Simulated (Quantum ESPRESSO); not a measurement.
## BeSe: band-structure run (part 2 of 2)

The same run, continued: BeSe (F-43m, 2 atoms in the cell); Kohn-Sham DFT of a periodic cell, LDA, GBRV 1.5 LDA, no spin polarisation (Quantum ESPRESSO 7.5); cutoff 612.26 eV, 9×9×9 k-mesh, fermi-dirac of 0.05 eV. The structure derives from an entry of the Crystallography Open Database.

Geometry of the input (Å; fractional positions):
```
0.0000  2.5350  2.5350
2.5350  0.0000  2.5350
2.5350  2.5350  0.0000
Se 0.7500  0.7500  0.7500
Be 0.0000  0.0000  0.0000
```

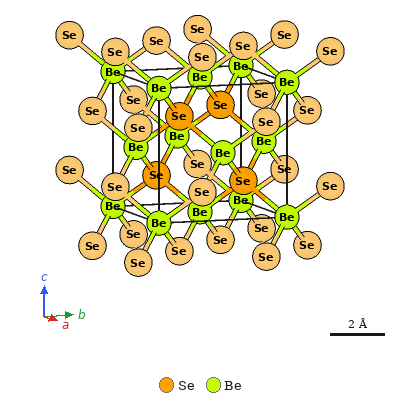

*The structure (ball-and-stick view of the cell 4 times as large as that of the calculation, set on its symmetry axes, seen slightly off an axis; neighbours outside the cell are drawn fainter). An atom can appear more than once, as a periodic image.*

## Output, continued
```
     Davidson diagonalization with overlap
     ethr =  3.68E-04,  avg # of iterations =  1.6

     total energy              =     -71.30280570 Ry
     estimated scf accuracy    <       0.03732751 Ry

     iteration #  2     ecut=    45.00 Ry     beta= 0.50
     Davidson diagonalization with overlap
     ethr =  3.73E-04,  avg # of iterations =  1.1

     total energy              =     -71.30230951 Ry
     estimated scf accuracy    <       0.00528975 Ry

     iteration #  3     ecut=    45.00 Ry     beta= 0.50
     Davidson diagonalization with overlap
     ethr =  5.29E-05,  avg # of iterations =  2.9

     total energy              =     -71.30272730 Ry
     estimated scf accuracy    <       0.00008360 Ry

     iteration #  4     ecut=    45.00 Ry     beta= 0.50
     Davidson diagonalization with overlap
     ethr =  8.36E-07,  avg # of iterations =  7.4

     total energy              =     -71.30276417 Ry
     estimated scf accuracy    <       0.00000130 Ry

     iteration #  5     ecut=    45.00 Ry     beta= 0.50
     Davidson diagonalization with overlap
     ethr =  1.30E-08,  avg # of iterations =  5.5

     total energy              =     -71.30276575 Ry
     estimated scf accuracy    <       0.00000005 Ry

     iteration #  6     ecut=    45.00 Ry     beta= 0.50
     Davidson diagonalization with overlap
     ethr =  4.69E-10,  avg # of iterations =  4.9

     total energy              =     -71.30276581 Ry
     estimated scf accuracy    <          6.0E-09 Ry

     iteration #  7     ecut=    45.00 Ry     beta= 0.50
     Davidson diagonalization with overlap
     ethr =  6.02E-11,  avg # of iterations =  2.3

     End of self-consistent calculation

          k = 0.0000 0.0000 0.0000 (  1139 PWs)   bands (ev):

   -92.1583  -8.4277   5.6993   5.6993   5.6993  10.1875  10.6392  10.6392
    10.6392  17.8080

          k = 0.0786 0.0786-0.0786 (  1128 PWs)   bands (ev):

   -92.1583  -8.2988   4.5513   5.5140   5.5140  10.2803  10.9412  10.9412
    11.7267  17.8856

          k = 0.1571 0.1571-0.1571 (  1119 PWs)   bands (ev):

   -92.1583  -7.9381   2.5938   5.1259   5.1259  10.2311  11.4821  11.4821
    13.7399  16.9825

          k = 0.2357 0.2357-0.2357 (  1131 PWs)   bands (ev):

   -92.1583  -7.4446   0.8744   4.7739   4.7739  10.1614  11.6843  11.6843
    15.1992  17.8901

          k = 0.3143 0.3143-0.3143 (  1131 PWs)   bands (ev):

   -92.1583  -7.0464  -0.1658   4.5778   4.5778  10.1158  11.6259  11.6259
    15.5773  18.9700

          k = 0.1571 0.0000-0.0000 (  1127 PWs)   bands (ev):

   -92.1583  -8.2558   4.7439   5.1528   5.1528  10.1350  11.4345  11.4694
    11.4694  16.1082

          k = 0.2357 0.0786-0.0786 (  1118 PWs)   bands (ev):

   -92.1583  -7.9717   3.1784   4.6930   4.9129  10.2030  11.4923  12.2102
    12.8992  15.7084

          k = 0.3143 0.1571-0.1571 (  1115 PWs)   bands (ev):

   -92.1583  -7.5168   1.4468   4.3603   4.4962  10.3976  11.6694  12.5309
    13.6798  17.1095

          k = 0.3928 0.2357-0.2357 (  1125 PWs)   bands (ev):

   -92.1583  -7.0679   0.2005   4.0769   4.2482  10.4536  11.6428  12.3621
    14.9725  17.8574

          k =-0.2357-0.3928 0.3928 (  1122 PWs)   bands (ev):

   -92.1583  -6.9189  -0.1522   3.8134   4.3732  10.5491  11.6488  12.1066
    15.8790  18.1012

          k =-0.1571-0.3143 0.3143 (  1127 PWs)   bands (ev):

   -92.1583  -7.2021   0.5393   3.7820   4.7014  10.6893  11.8355  11.9093
    15.1743  17.1242

          k =-0.0786-0.2357 0.2357 (  1114 PWs)   bands (ev):

   -92.1583  -7.6818   1.9748   4.0258   5.1405  10.7647  11.5709  11.9682
    13.8802  16.0511

          k =-0.0000-0.1571 0.1571 (  1131 PWs)   bands (ev):

   -92.1583  -8.0920   3.5895   4.6361   5.5000  10.6083  11.0559  11.4945
    12.7968  16.3092

          k = 0.3143 0.0000-0.0000 (  1118 PWs)   bands (ev):

   -92.1583  -7.7747   3.0704   4.1686   4.1686   9.5104  11.7935  13.2776
    13.2776  15.5457

          k = 0.3928 0.0786-0.0786 (  1116 PWs)   bands (ev):

   -92.1583  -7.3957   1.8948   3.7026   3.7949   9.5275  11.5809  13.6165
    13.9911  17.2437

          k = 0.4714 0.1571-0.1571 (  1115 PWs)   bands (ev):

   -92.1583  -6.9681   0.7707   3.0788   3.6730   9.7510  12.5646  13.4534
    13.9694  18.8282

          k =-0.1571-0.4714 0.4714 (  1123 PWs)   bands (ev):

   -92.1583  -6.7313   0.2474   2.5630   3.8245   9.9981  13.2450  13.5841
    14.5456  17.4185

          k =-0.0786-0.3928 0.3928 (  1124 PWs)   bands (ev):

   -92.1583  -6.8715   0.5509   2.3757   4.2142  10.4444  13.0911  13.1225
    15.2765  16.9800

          k =-0.0000-0.3143 0.3143 (  1115 PWs)   bands (ev):

   -92.1583  -7.2720   1.3284   2.7991   4.7324  10.9516  12.3447  12.7594
    13.8653  15.9198

          k = 0.4714 0.0000-0.0000 (  1118 PWs)   bands (ev):

   -92.1583  -7.1143   1.5341   3.3601   3.3601   8.7453  10.5422  15.3789
    15.3789  17.7996

          k = 0.5500 0.0786-0.0786 (  1119 PWs)   bands (ev):

   -92.1583  -6.7761   0.9111   2.7464   3.1798   8.8174  10.6270  15.7293
    15.8925  19.4185

          k =-0.0786-0.5500 0.5500 (  1131 PWs)   bands (ev):

   -92.1583  -6.5560   0.7070   1.8191   3.2895   9.2173  12.0426  15.5157
    15.5342  17.9374

          k =-0.0000-0.4714 0.4714 (  1125 PWs)   bands (ev):

   -92.1583  -6.6003   0.8701   1.3629   3.6665   9.7480  14.2903  14.5453
    15.0818  15.8091

          k = 0.6285 0.0000-0.0000 (  1114 PWs)   bands (ev):

   -92.1583  -6.5770   0.5467   2.9262   2.9262   8.1578   9.9054  17.2625
    17.2625  19.9576

          k =-0.0000-0.6285 0.6285 (  1126 PWs)   bands (ev):

   -92.1583  -6.4861   0.5033   2.4009   2.9653   8.5096  10.3387  17.0802
    17.1703  19.2007

          k = 0.3143 0.1571-0.0000 (  1112 PWs)   bands (ev):

   -92.1583  -7.6379   2.2762   3.6910   4.6933  10.3586  11.9609  12.6795
    13.1166  16.2745

          k = 0.3928 0.2357-0.0786 (  1122 PWs)   bands (ev):

   -92.1583  -7.1892   1.0732   3.1288   4.2686  10.7879  11.8265  13.0632
    13.7999  17.3762

          k =-0.2357-0.3928 0.5500 (  1120 PWs)   bands (ev):

   -92.1583  -6.8362   0.2267   2.9633   3.9185  10.9755  11.4511  13.6584
    14.9817  17.1497

          k = 0.4714 0.1571-0.0000 (  1112 PWs)   bands (ev):

   -92.1583  -7.0283   1.2636   2.9091   3.4820   9.6867  11.3505  13.6624
    15.3415  18.3095

          k =-0.1571-0.4714 0.6285 (  1119 PWs)   bands (ev):

   -92.1583  -6.6936   0.7387   2.2762   3.1639  10.1808  12.2907  13.3180
    15.8001  17.7411

          k =-0.0786-0.3928 0.5500 (  1122 PWs)   bands (ev):

   -92.1583  -6.6001   0.6418   1.8413   3.2880  10.5974  12.6716  14.5267
    14.9121  16.2422

          k = 0.0000-0.3143 0.4714 (  1126 PWs)   bands (ev):

   -92.1583  -6.8179   0.8630   2.0558   3.7442  11.1780  11.9532  13.4408
    15.2450  16.9951

          k =-0.0786-0.5500 0.7071 (  1119 PWs)   bands (ev):

   -92.1583  -6.5491   0.6788   2.4972   2.6598   9.1695  10.7546  15.5039
    16.9068  19.1709

          k =-0.0000-0.4714 0.6285 (  1125 PWs)   bands (ev):

   -92.1583  -6.4775   0.8667   1.6469   2.7825   9.9163  12.1054  14.7166
    15.5367  18.1970

          k =-0.0786-0.3928 0.7071 (  1125 PWs)   bands (ev):

   -92.1583  -6.4982   0.9937   1.6966   2.4764  11.4495  12.3772  13.1347
    14.8571  18.1763

     the Fermi energy is     7.2019 ev

!    total energy              =     -71.30276581 Ry
     estimated scf accuracy    <          2.2E-11 Ry
     smearing contrib. (-TS)   =      -0.00000000 Ry
     internal energy E=F+TS    =     -71.30276581 Ry

     The total energy is F=E-TS. E is the sum of the following terms:
     one-electron contribution =     -15.84123183 Ry
     hartree contribution      =       7.64043032 Ry
     xc contribution           =     -34.20014678 Ry
     ewald contribution        =     -28.90181752 Ry

     convergence has been achieved in   7 iterations

     Forces acting on atoms (cartesian axes, Ry/au):

     atom    1 type  1   force =    -0.00000000   -0.00000000    0.00000000
     atom    2 type  2   force =     0.00000000    0.00000000   -0.00000000

     Total force =     0.000000     Total SCF correction =     0.000000

     Computing stress (Cartesian axis) and pressure

          total   stress  (Ry/bohr**3)                   (kbar)     P=        7.37
   0.00005008   0.00000000   0.00000000            7.37        0.00        0.00
   0.00000000   0.00005008   0.00000000            0.00        7.37        0.00
  -0.00000000   0.00000000   0.00005008           -0.00        0.00        7.37

=------------------------------------------------------------------------------=
   JOB DONE.
=------------------------------------------------------------------------------=
```

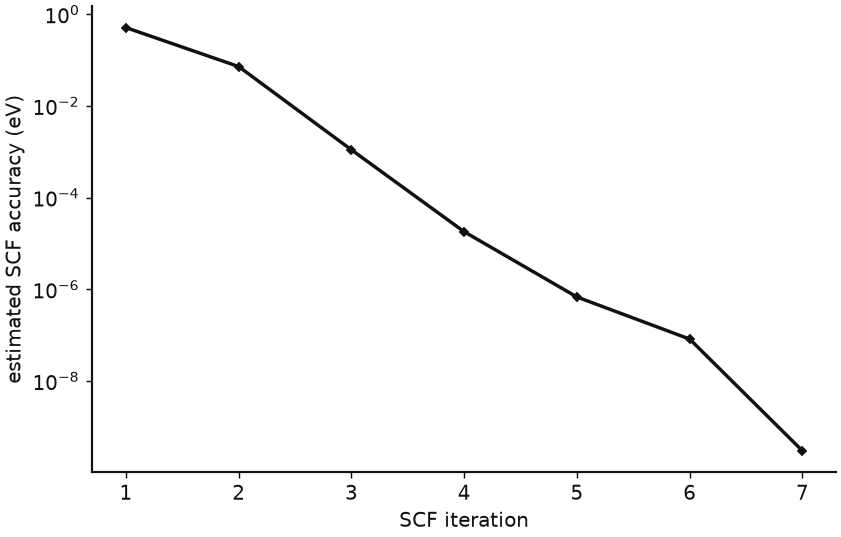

*Convergence of the self-consistent field: estimated SCF accuracy against the iteration.*

The field takes 7 iterations in all.

Time and hardware: the LDA band structure behind this (2 atoms in its input) took 8.5 s of wall time on 2 MPI ranks of AMD EPYC 9R45 (Zen 5). The host was shared, so the time is rough.
